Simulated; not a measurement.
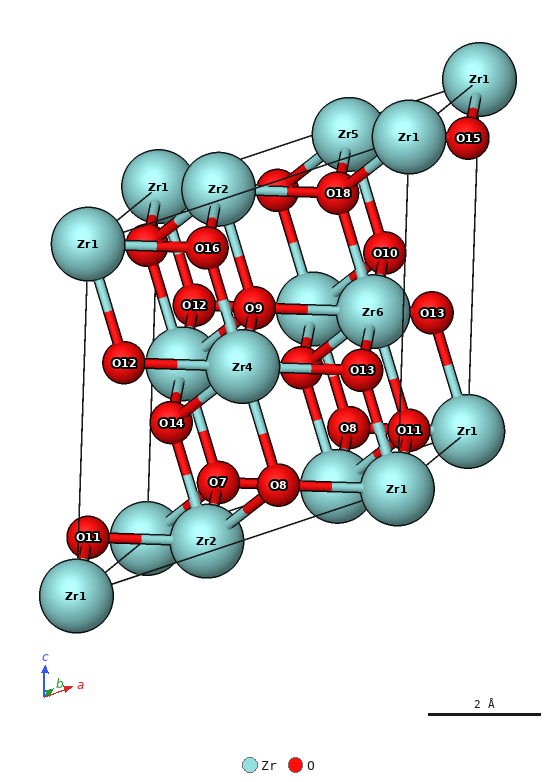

The starting structure (ball-and-stick view of the cell of the calculation, seen slightly off an axis; atoms are numbered from 1 in the order of the input).

## Molecular dynamics, with input and output: ZrO₂ (part 1 of 2)

System: ZrO₂ (Fm-3m, 18 atoms in the cell).
Method: DFT PBE, scalar-relativistic, plane waves, PAW, no spin polarisation.

The structure derives from an entry of the Crystallography Open Database. Some settings of this run were made unusual or wrong on purpose. Figures and captions count atoms from 1; the log counts them from 0 in places.

**Output**
```
Warning: md: disabling space-group detection — thermal motion breaks the input geometry's symmetry, so no spatial operation reduces the k-mesh or symmetrises the density; time reversal is kept, so that k and −k are solved as one point where they differ and the mesh holds both, and exact exchange and, on two spinor components, a DFT+U term hold to it where the run has them: on two components no moment then forms, and a state that bears one, which a typed moment (crystal.atoms[].spin; refused beside efield: under a hybrid functional) reaches, can lie lower, under hf by electronvolts; crystal.symmetry.detect: false (a key that needs symmetry detection or time reversal refuses this as the deck is read) with time_reversal: false beside it drops time reversal too
Warning: output.stress: scf.convergence.dr2_threshold = 1e-7 eV (the SCF's general default) is looser than the 1.8e-9 eV advised for a printed stress (1e-10 eV for each atom of the cell: 18). What an SCF threshold leaves in a stress goes as its square root, and in the free energy as the threshold itself, and one threshold admits the most on a small cell: of the crystals measured, under no hybrid functional and no lock of the moments, on runs that ended without the residual-converged pass, on stresses that held no estimate of that error, the worst erred by over 100 MPa in a component at 1e-7 eV an atom and by under 5 at 1e-10. Set scf.convergence.dr2_threshold to 1.8e-9 eV or tighter. The threshold is an SCF's pass mark: one that does not reach it within its budget of iterations ends unconverged, or closes short of it on a stop that the run arms, and scf.convergence.dr2_threshold's page says what that costs each kind of run
band count auto-derived: 94 (N_el = 144.0; filled up to band 72; 90 by the electrons, moments and atoms)
Engine: dft, x86_64-unknown-linux-gnu
Pseudopotentials: kind: paw
Pseudopotential: Zr, paw, valence charge 12, recommended cutoff 420 eV (normal), Zr.paw
Pseudopotential: O, paw, valence charge 6, recommended cutoff 420 eV (normal), O.paw
Functional definition: PBE
  parameter kappa = 0.804
  parameter beta = 0.06672455060314922
  exchange = pbe_x(kappa = kappa, mu = beta*pi^2/3)
  correlation = pbe_c(beta = beta)
Crystal: 18 atoms, lattice volume = 207.215 Å³
Basis set: ecut = 420 eV, 4021 PW (Γ), exchange–correlation on 90×90×90 points (8 copies of the dense FFT grid, shifted against one another)
Bands: 94, of which v1, the nominal top of the filled ones, is band 72 counted from 1 (71 counted from 0)
Symmetry: 1 space group operations
k-points: 4 of 8 (time reversal used)
Non-local potential: Zr, projectors of the file, l = 0: 3, l = 1: 2, l = 2: 2, l = 3: 2
Non-local potential: O, projectors of the file, l = 0: 2, l = 1: 2, l = 2: 1
PAW form: soft (Blöchl's): semilocal exchange-correlation on the pseudo side does not see the compensation charge
PAW one-centre angular grid: Zr, 590 points (default); XC on 64 Gauss nodes
PAW one-centre angular grid: O, 110 points (default); XC on 64 Gauss nodes
Initial density: superposition of atomic densities (neutral atoms: chi_scale 0, normalization atom), corrected by the library's trained network
Initial wavefunctions: pseudopotential atomic-orbital guess
Functional: x = pbe(κ = 0.804, μ = 0.2195149727645171), c = pbe(β = 0.06672455060314922)
SCF iter   1: F=—  HF=-31942.791322 eV  |F-HF|=—  |Δ(HF+E_count)|=         —  Δρ=2.08e-3  dr2=6.53e-3  ethr=1.77e-3  ⟨swp⟩=5.0  Hψ=1423  notcnv=0
preconditioner: auto → Resta (q_TF=auto, 2.568 Å⁻¹)  ε∞=4.1  [insulator: Δε(μ)=3.690 eV  Ē_g=16.706 eV  σ=0.155 eV  W_gap=1.00  n_scr=62 (ndim 8)  ℏωp=29.6 eV  f_vac=0.028  D(μ)=0.00/eV (n_scr^D=0)  ε∞_Penn≈4.1]
SCF iter   2: F=—  HF=-31942.788228 eV  |F-HF|=—  |Δ(HF+E_count)|=   3.09e-3  Δρ=8.31e-4  dr2=6.79e-4  ethr=4.54e-6  ⟨swp⟩=2.0  Hψ=724  notcnv=0
SCF iter   3: F=—  HF=-31942.788268 eV  |F-HF|=—  |Δ(HF+E_count)|=   4.02e-5  Δρ=4.32e-4  dr2=1.81e-4  ethr=4.71e-7  ⟨swp⟩=2.0  Hψ=521  notcnv=0
SCF iter   4: F=—  HF=-31942.788440 eV  |F-HF|=—  |Δ(HF+E_count)|=   1.72e-4  Δρ=1.82e-4  dr2=3.98e-5  ethr=1.26e-7  ⟨swp⟩=2.2  Hψ=561  notcnv=0
SCF iter   5: F=—  HF=-31942.788410 eV  |F-HF|=—  |Δ(HF+E_count)|=   2.93e-5  Δρ=3.91e-5  dr2=2.53e-6  ethr=2.77e-8  ⟨swp⟩=2.0  Hψ=629  notcnv=0
SCF iter   6: F=—  HF=-31942.788413 eV  |F-HF|=—  |Δ(HF+E_count)|=   2.65e-6  Δρ=2.06e-5  dr2=7.62e-7  ethr=1.76e-9  ⟨swp⟩=2.0  Hψ=563  notcnv=0
SCF iter   7: F=-31942.788413 eV  HF=-31942.788413 eV  |F-HF|=1.63e-8  |Δ(HF+E_count)|=   5.75e-8  Δρ=2.97e-6  dr2=8.52e-9  ethr=6.94e-11  ⟨swp⟩=3.0  Hψ=1269  notcnv=0
SCF 1 converged in 7 iterations: F = -31942.788413 eV  dr2 = 8.52e-9
  greatest PAW one-centre occupation: 0.995 electrons in one spin orbital (limit 2), on the Zr atom at site 2 (counted from 0), in its partial waves of l = 0
md step     0: t =     0.00 fs  T =  1800.0 K  F+E_penalty+E_count = -31942.78841298 eV  E_kin = 3.955356 eV  conserved = -31938.83305701 eV  P_inst = -4.7658 GPa  (7 SCF iters)
Initial density: handed on by an earlier stage of this run
Initial wavefunctions: those handed on with the density
iter 1 solved again at ethr=2.59e-4 eV; its pass at ethr=3.10e-3 eV (dr2=3.73e-1 eV) is discarded
SCF iter   1: F=—  HF=-31941.954608 eV  |F-HF|=—  |Δ(HF+E_count)|=         —  Δρ=1.39e-2  dr2=3.73e-1  ethr=2.59e-4  ⟨swp⟩=1.0  Hψ=2423  notcnv=0
preconditioner: auto → Resta (q_TF=auto, 2.568 Å⁻¹)  ε∞=4.2  [insulator: Δε(μ)=3.445 eV  Ē_g=16.671 eV  σ=0.155 eV  W_gap=1.00  n_scr=62 (ndim 8)  ℏωp=29.6 eV  f_vac=0.027  D(μ)=0.00/eV (n_scr^D=0)  ε∞_Penn≈4.2]
SCF iter   2: F=—  HF=-31941.895659 eV  |F-HF|=—  |Δ(HF+E_count)|=   5.89e-2  Δρ=7.63e-3  dr2=9.43e-2  ethr=2.59e-4  ⟨swp⟩=1.0  Hψ=376  notcnv=0
SCF iter   3: F=—  HF=-31941.885593 eV  |F-HF|=—  |Δ(HF+E_count)|=   1.01e-2  Δρ=3.22e-3  dr2=1.80e-2  ethr=6.55e-5  ⟨swp⟩=2.0  Hψ=520  notcnv=0
SCF iter   4: F=—  HF=-31941.882588 eV  |F-HF|=—  |Δ(HF+E_count)|=   3.00e-3  Δρ=8.81e-4  dr2=1.36e-3  ethr=1.25e-5  ⟨swp⟩=2.0  Hψ=546  notcnv=0
SCF iter   5: F=—  HF=-31941.882650 eV  |F-HF|=—  |Δ(HF+E_count)|=   6.15e-5  Δρ=2.28e-4  dr2=9.12e-5  ethr=9.44e-7  ⟨swp⟩=2.0  Hψ=502  notcnv=0  defer=1
SCF iter   6: F=—  HF=-31941.882597 eV  |F-HF|=—  |Δ(HF+E_count)|=   5.32e-5  Δρ=1.68e-4  dr2=5.15e-5  ethr=6.33e-8  ⟨swp⟩=2.0  Hψ=567  notcnv=0  defer=1
SCF iter   7: F=—  HF=-31941.882591 eV  |F-HF|=—  |Δ(HF+E_count)|=   5.41e-6  Δρ=3.31e-5  dr2=1.85e-6  ethr=3.58e-8  ⟨swp⟩=2.0  Hψ=542  notcnv=0  defer=1
SCF iter   8: F=—  HF=-31941.882594 eV  |F-HF|=—  |Δ(HF+E_count)|=   2.20e-6  Δρ=1.18e-5  dr2=2.58e-7  ethr=1.29e-9  ⟨swp⟩=2.0  Hψ=565  notcnv=0  defer=1
SCF iter   9: F=-31941.882594 eV  HF=-31941.882594 eV  |F-HF|=3.99e-8  |Δ(HF+E_count)|=   1.19e-7  Δρ=7.09e-6  dr2=8.71e-8  ethr=6.94e-11  ⟨swp⟩=4.0  Hψ=1112  notcnv=0
SCF 2 converged in 9 iterations: F = -31941.882594 eV  dr2 = 8.71e-8
  greatest PAW one-centre occupation: 0.995 electrons in one spin orbital (limit 2), on the Zr atom at site 1 (counted from 0), in its partial waves of l = 0
md step     1: t =     8.00 fs  T =  1436.6 K  F+E_penalty+E_count = -31941.88259362 eV  E_kin = 3.156807 eV  conserved = -31938.72680782 eV  P_inst = -3.0473 GPa  (9 SCF iters)
[... from here on the SCF iterations and repeated set-up lines of each step are left out, up to the last step ...]
SCF 3 converged in 9 iterations: F = -31940.681290 eV  dr2 = 1.22e-8
md step     2: t =    16.00 fs  T =   940.1 K  F+E_penalty+E_count = -31940.68128992 eV  E_kin = 2.065692 eV  conserved = -31938.62395340 eV  P_inst = 0.0521 GPa  (9 SCF iters)
SCF 4 converged in 9 iterations: F = -31940.573027 eV  dr2 = 9.51e-9
md step     3: t =    24.00 fs  T =   854.1 K  F+E_penalty+E_count = -31940.57302656 eV  E_kin = 1.876812 eV  conserved = -31938.72188626 eV  P_inst = 1.9124 GPa  (9 SCF iters)
SCF 5 converged in 9 iterations: F = -31940.409488 eV  dr2 = 1.79e-8
md step     4: t =    32.00 fs  T =   790.9 K  F+E_penalty+E_count = -31940.40948781 eV  E_kin = 1.737848 eV  conserved = -31938.72572966 eV  P_inst = 3.3973 GPa  (9 SCF iters)
SCF 6 converged in 9 iterations: F = -31940.114573 eV  dr2 = 9.45e-9
md step     5: t =    40.00 fs  T =   706.6 K  F+E_penalty+E_count = -31940.11457321 eV  E_kin = 1.552739 eV  conserved = -31938.65425957 eV  P_inst = 4.7617 GPa  (9 SCF iters)
SCF 7 converged in 9 iterations: F = -31940.506510 eV  dr2 = 1.33e-8
md step     6: t =    48.00 fs  T =   860.1 K  F+E_penalty+E_count = -31940.50651011 eV  E_kin = 1.889957 eV  conserved = -31938.76357704 eV  P_inst = 5.1746 GPa  (9 SCF iters)
SCF 8 converged in 8 iterations: F = -31940.241157 eV  dr2 = 5.56e-8
md step     7: t =    56.00 fs  T =   776.6 K  F+E_penalty+E_count = -31940.24115703 eV  E_kin = 1.706566 eV  conserved = -31938.75158434 eV  P_inst = 6.7060 GPa  (8 SCF iters)
SCF 9 converged in 9 iterations: F = -31939.866368 eV  dr2 = 3.11e-8
md step     8: t =    64.00 fs  T =   722.0 K  F+E_penalty+E_count = -31939.86636839 eV  E_kin = 1.586639 eV  conserved = -31938.57293730 eV  P_inst = 8.2621 GPa  (9 SCF iters)
SCF 10 converged in 9 iterations: F = -31940.885267 eV  dr2 = 5.22e-8
md step     9: t =    72.00 fs  T =  1098.3 K  F+E_penalty+E_count = -31940.88526722 eV  E_kin = 2.413396 eV  conserved = -31938.87062811 eV  P_inst = 6.7848 GPa  (9 SCF iters)
SCF 11 converged in 9 iterations: F = -31939.852348 eV  dr2 = 4.15e-8
md step    10: t =    80.00 fs  T =   794.3 K  F+E_penalty+E_count = -31939.85234825 eV  E_kin = 1.745344 eV  conserved = -31938.62145275 eV  P_inst = 8.1739 GPa  (9 SCF iters)
SCF 12 converged in 9 iterations: F = -31939.502181 eV  dr2 = 4.54e-8
md step    11: t =    88.00 fs  T =   688.9 K  F+E_penalty+E_count = -31939.50218077 eV  E_kin = 1.513744 eV  conserved = -31938.59696879 eV  P_inst = 8.6189 GPa  (9 SCF iters)
SCF 13 converged in 9 iterations: F = -31940.370302 eV  dr2 = 1.66e-8
md step    12: t =    96.00 fs  T =  1087.4 K  F+E_penalty+E_count = -31940.37030186 eV  E_kin = 2.389580 eV  conserved = -31938.70145517 eV  P_inst = 7.2583 GPa  (9 SCF iters)
SCF 14 converged in 9 iterations: F = -31940.822605 eV  dr2 = 3.00e-8
md step    13: t =   104.00 fs  T =  1370.7 K  F+E_penalty+E_count = -31940.82260536 eV  E_kin = 3.011927 eV  conserved = -31938.67536363 eV  P_inst = 5.8809 GPa  (9 SCF iters)
SCF 15 converged in 9 iterations: F = -31940.960267 eV  dr2 = 2.68e-8
md step    14: t =   112.00 fs  T =  1501.1 K  F+E_penalty+E_count = -31940.96026747 eV  E_kin = 3.298643 eV  conserved = -31938.67302971 eV  P_inst = 4.0975 GPa  (9 SCF iters)
SCF 16 converged in 9 iterations: F = -31940.699294 eV  dr2 = 5.49e-8
md step    15: t =   120.00 fs  T =  1444.0 K  F+E_penalty+E_count = -31940.69929403 eV  E_kin = 3.173078 eV  conserved = -31938.66527521 eV  P_inst = 2.7831 GPa  (9 SCF iters)
SCF 17 converged in 9 iterations: F = -31940.229275 eV  dr2 = 5.16e-8
md step    16: t =   128.00 fs  T =  1309.8 K  F+E_penalty+E_count = -31940.22927529 eV  E_kin = 2.878201 eV  conserved = -31938.59284395 eV  P_inst = 2.9482 GPa  (9 SCF iters)
SCF 18 converged in 9 iterations: F = -31940.351068 eV  dr2 = 2.39e-8
md step    17: t =   136.00 fs  T =  1367.2 K  F+E_penalty+E_count = -31940.35106840 eV  E_kin = 3.004302 eV  conserved = -31938.67805709 eV  P_inst = 3.6861 GPa  (9 SCF iters)
SCF 19 converged in 9 iterations: F = -31940.085127 eV  dr2 = 4.33e-8
md step    18: t =   144.00 fs  T =  1307.2 K  F+E_penalty+E_count = -31940.08512722 eV  E_kin = 2.872478 eV  conserved = -31938.62661590 eV  P_inst = 5.4002 GPa  (9 SCF iters)
SCF 20 converged in 9 iterations: F = -31939.883447 eV  dr2 = 3.23e-8
md step    19: t =   152.00 fs  T =  1263.5 K  F+E_penalty+E_count = -31939.88344684 eV  E_kin = 2.776358 eV  conserved = -31938.59763214 eV  P_inst = 6.4742 GPa  (9 SCF iters)
SCF 21 converged in 9 iterations: F = -31940.161122 eV  dr2 = 2.71e-8
md step    20: t =   160.00 fs  T =  1398.3 K  F+E_penalty+E_count = -31940.16112200 eV  E_kin = 3.072697 eV  conserved = -31938.65794526 eV  P_inst = 6.0087 GPa  (9 SCF iters)
SCF 22 converged in 9 iterations: F = -31939.931305 eV  dr2 = 2.10e-8
md step    21: t =   168.00 fs  T =  1330.0 K  F+E_penalty+E_count = -31939.93130502 eV  E_kin = 2.922633 eV  conserved = -31938.65888639 eV  P_inst = 6.4863 GPa  (9 SCF iters)
SCF 23 converged in 9 iterations: F = -31939.268131 eV  dr2 = 4.88e-8
md step    22: t =   176.00 fs  T =  1117.7 K  F+E_penalty+E_count = -31939.26813137 eV  E_kin = 2.456055 eV  conserved = -31938.53682031 eV  P_inst = 9.1477 GPa  (9 SCF iters)
SCF 24 converged in 9 iterations: F = -31939.766342 eV  dr2 = 6.73e-8
md step    23: t =   184.00 fs  T =  1346.7 K  F+E_penalty+E_count = -31939.76634206 eV  E_kin = 2.959370 eV  conserved = -31938.61254056 eV  P_inst = 9.7612 GPa  (9 SCF iters)
SCF 25 converged in 9 iterations: F = -31940.244188 eV  dr2 = 6.88e-8
md step    24: t =   192.00 fs  T =  1534.5 K  F+E_penalty+E_count = -31940.24418775 eV  E_kin = 3.372006 eV  conserved = -31938.77564306 eV  P_inst = 8.1953 GPa  (9 SCF iters)
SCF 26 converged in 10 iterations: F = -31939.023354 eV  dr2 = 3.53e-8
md step    25: t =   200.00 fs  T =  1116.2 K  F+E_penalty+E_count = -31939.02335413 eV  E_kin = 2.452694 eV  conserved = -31938.56549347 eV  P_inst = 9.4162 GPa  (10 SCF iters)
SCF 27 converged in 9 iterations: F = -31938.921833 eV  dr2 = 4.65e-8
md step    26: t =   208.00 fs  T =  1110.6 K  F+E_penalty+E_count = -31938.92183310 eV  E_kin = 2.440471 eV  conserved = -31938.55943193 eV  P_inst = 8.6674 GPa  (9 SCF iters)
SCF 28 converged in 9 iterations: F = -31939.692367 eV  dr2 = 8.42e-8
md step    27: t =   216.00 fs  T =  1452.3 K  F+E_penalty+E_count = -31939.69236718 eV  E_kin = 3.191345 eV  conserved = -31938.68247695 eV  P_inst = 6.2770 GPa  (9 SCF iters)
SCF 29 converged in 9 iterations: F = -31939.398506 eV  dr2 = 5.65e-8
md step    28: t =   224.00 fs  T =  1397.2 K  F+E_penalty+E_count = -31939.39850595 eV  E_kin = 3.070214 eV  conserved = -31938.62723345 eV  P_inst = 7.0049 GPa  (9 SCF iters)
SCF 30 converged in 9 iterations: F = -31938.660483 eV  dr2 = 4.01e-8
md step    29: t =   232.00 fs  T =  1168.8 K  F+E_penalty+E_count = -31938.66048349 eV  E_kin = 2.568296 eV  conserved = -31938.49951860 eV  P_inst = 7.7582 GPa  (9 SCF iters)
iter 1 solved again at ethr=2.79e-4 eV; its pass at ethr=3.10e-3 eV (dr2=4.02e-1 eV) is discarded
SCF iter   1: F=—  HF=-31939.330485 eV  |F-HF|=—  |Δ(HF+E_count)|=         —  Δρ=1.39e-2  dr2=4.04e-1  ethr=2.79e-4  ⟨swp⟩=1.0  Hψ=2218  notcnv=0
preconditioner: auto → Resta (q_TF=auto, 2.568 Å⁻¹)  ε∞=4.1  [insulator: Δε(μ)=3.056 eV  Ē_g=16.771 eV  σ=0.155 eV  W_gap=1.00  n_scr=62 (ndim 8)  ℏωp=29.6 eV  f_vac=0.024  D(μ)=0.00/eV (n_scr^D=0)  ε∞_Penn≈4.1]
SCF iter   2: F=—  HF=-31939.256977 eV  |F-HF|=—  |Δ(HF+E_count)|=   7.35e-2  Δρ=7.25e-3  dr2=8.34e-2  ethr=2.79e-4  ⟨swp⟩=2.2  Hψ=497  notcnv=0
SCF iter   3: F=—  HF=-31939.247491 eV  |F-HF|=—  |Δ(HF+E_count)|=   9.49e-3  Δρ=3.86e-3  dr2=2.70e-2  ethr=5.79e-5  ⟨swp⟩=2.0  Hψ=537  notcnv=0
SCF iter   4: F=—  HF=-31939.243117 eV  |F-HF|=—  |Δ(HF+E_count)|=   4.37e-3  Δρ=8.50e-4  dr2=1.18e-3  ethr=1.87e-5  ⟨swp⟩=2.0  Hψ=528  notcnv=0
SCF iter   5: F=—  HF=-31939.243273 eV  |F-HF|=—  |Δ(HF+E_count)|=   1.56e-4  Δρ=2.83e-4  dr2=1.45e-4  ethr=8.18e-7  ⟨swp⟩=2.2  Hψ=569  notcnv=0
SCF iter   6: F=—  HF=-31939.243289 eV  |F-HF|=—  |Δ(HF+E_count)|=   1.59e-5  Δρ=1.34e-4  dr2=3.02e-5  ethr=1.01e-7  ⟨swp⟩=2.0  Hψ=536  notcnv=0
SCF iter   7: F=—  HF=-31939.243154 eV  |F-HF|=—  |Δ(HF+E_count)|=   1.35e-4  Δρ=4.30e-5  dr2=3.39e-6  ethr=2.09e-8  ⟨swp⟩=2.0  Hψ=519  notcnv=0
SCF iter   8: F=—  HF=-31939.243156 eV  |F-HF|=—  |Δ(HF+E_count)|=   1.95e-6  Δρ=2.28e-5  dr2=9.35e-7  ethr=2.35e-9  ⟨swp⟩=2.0  Hψ=567  notcnv=0
SCF iter   9: F=-31939.243156 eV  HF=-31939.243156 eV  |F-HF|=2.92e-8  |Δ(HF+E_count)|=   5.45e-9  Δρ=3.59e-6  dr2=2.23e-8  ethr=6.94e-11  ⟨swp⟩=3.0  Hψ=1299  notcnv=0
SCF 31 converged in 9 iterations: F = -31939.243156 eV  dr2 = 2.23e-8
md step    30: t =   240.00 fs  T =  1467.8 K  F+E_penalty+E_count = -31939.24315562 eV  E_kin = 3.225336 eV  conserved = -31938.54164790 eV  P_inst = 5.8430 GPa  (9 SCF iters)
```

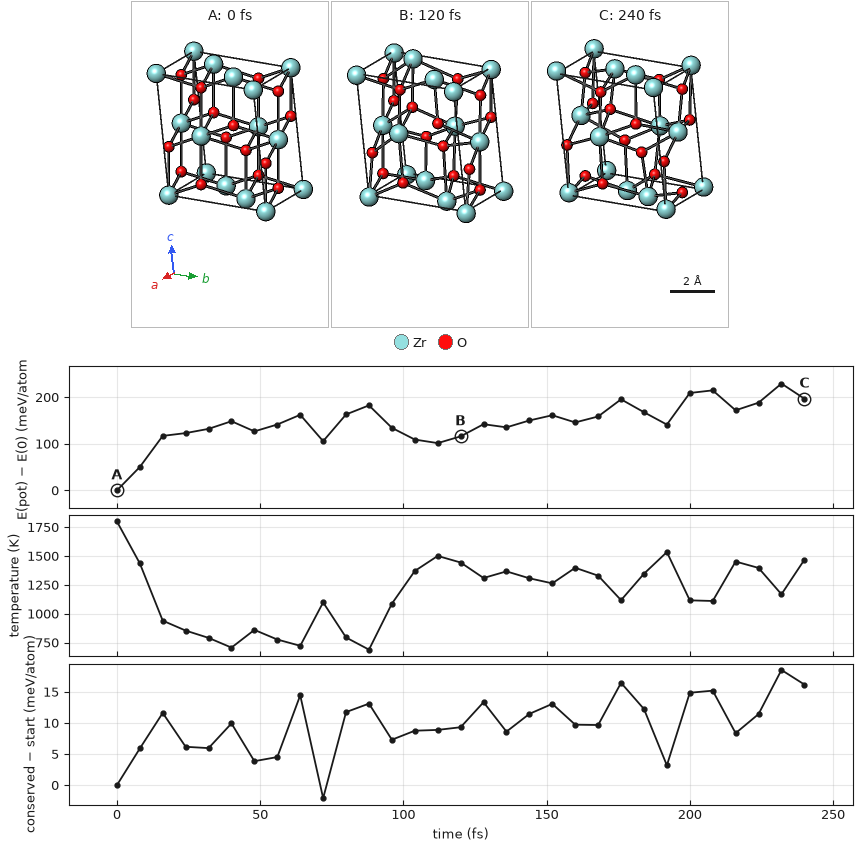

Frames of the molecular dynamics (ball-and-stick, reduced simulation cell, seen slightly off an axis) above the curves, on which the letters mark them. The trajectory kept here has 31 frames over 240 fs. The temperature starts at 1800 K, ranges from 689 to 1800 K and averages 1321 K over the second half. The potential energy ends 197.0 meV/atom above its first value. The conserved quantity stays within 21 meV/atom. With the common drift removed, the root-mean-square displacement is 0.25 Å, and O17 has moved furthest (0.44 Å).

```
SCF converged after 9 iterations
Free energy (F): -31939.243156 eV
Harris-Foulkes:  -31939.243156 eV  (|F-HF|=2.92e-8)
Internal energy: -31939.242882 eV  (E = F + TS)
E sigma→0 (E₀):  -31939.243019 eV
Entropy (-TS):   -0.000274 eV (-0.015 meV/atom)
Fermi energy:    13.079796 eV
--- Per-component energies (eV) ---
  E_band       = -472.950597
  E_kinetic    = 4123.403333
  E_local      = -7301.237800  (includes V_loc(G=0)·N_el)
  E_nonlocal   = 1029.968140
  E_hartree    = 2434.697562
  E_xc         = -1870.031920
  E_vxc        = -2294.604887  (∫ρ·V_xc dr)
  E_paw        = -19613.196829  (= ΣΔE_a)
  E_vpaw       = -899.902966  (= ΣTr[D̂ρ^β])
  E_aug_tail   = 0.029755  (compensation charges beyond the density's cutoff)
  E_ewald      = -10742.875123
  E_smearing   = -0.000274  (= −TS)
  E_closure    = 0.000000  (closes the sum)
  Σ components = -31939.243156   (vs F -31939.243156, Δ=0.00e0)
--- Forces (eV/Å), atoms counted from 1 ---
  atom   1  Zr    -0.39657114    -0.99714037     0.22716844
  atom   2  Zr     2.74001229    -2.55503745     0.83284843
  atom   3  Zr    -0.60541693     0.90905186     0.99236140
  atom   4  Zr    -2.17251323     1.50520347    -1.74077948
  atom   5  Zr     0.96713747     0.93883907     1.50740602
  atom   6  Zr    -0.66653480     0.67411363    -1.37282697
  atom   7  O     -3.16942898    -0.90987398     0.82359664
  atom   8  O      1.33628342     1.62914827    -0.08255181
  atom   9  O     -1.48078254     1.78927073    -4.13175798
  atom  10  O      2.79729517    -1.08682219    -0.58713763
  atom  11  O      0.65019048     0.95314482    -0.82830272
  atom  12  O     -1.07933372     0.67658410     1.81870178
  atom  13  O     -2.23371498     0.59276260    -1.32948328
  atom  14  O      3.36359553    -1.69914173     0.10275786
  atom  15  O      0.38092545    -0.30332731     1.10198742
  atom  16  O      0.71146209     1.01595248     0.16415519
  atom  17  O     -0.77067931    -2.60561589    -1.13249028
  atom  18  O     -0.37194100    -0.52706488     3.63424299
  max |Σ_I F_I| component: 1.04e-4 eV/Å
--- Stress (GPa, compression-positive) ---
        3.375864      -2.690866       2.107007
       -2.690866       2.768053      -2.090866
        2.107007      -2.090867       6.104187
  P = ⅓ Tr σ = 4.0827 GPa (40.827 kbar)
--- MD trajectory: 30 steps, t = 0.0 → 240.0 fs ---
  final state: T = 1467.8 K   F+E_penalty+E_count = -31939.24315562 eV   E_kin = 3.225336 eV
  conserved energy: peak-to-peak 3.711e-1 eV (2.062e-2 eV/atom) over 240.0 fs
```

Run time: the PBE dynamics run behind this (18 atoms in its input) needed 1.7 min (wall time) on 4 threads (processor not recorded). The command was `dft run input.yaml --threads 4 --pin off --max-ram 5120MiB --backend cpu --events-out ev --progress --plain --runs-dir out`. The program was a development build.
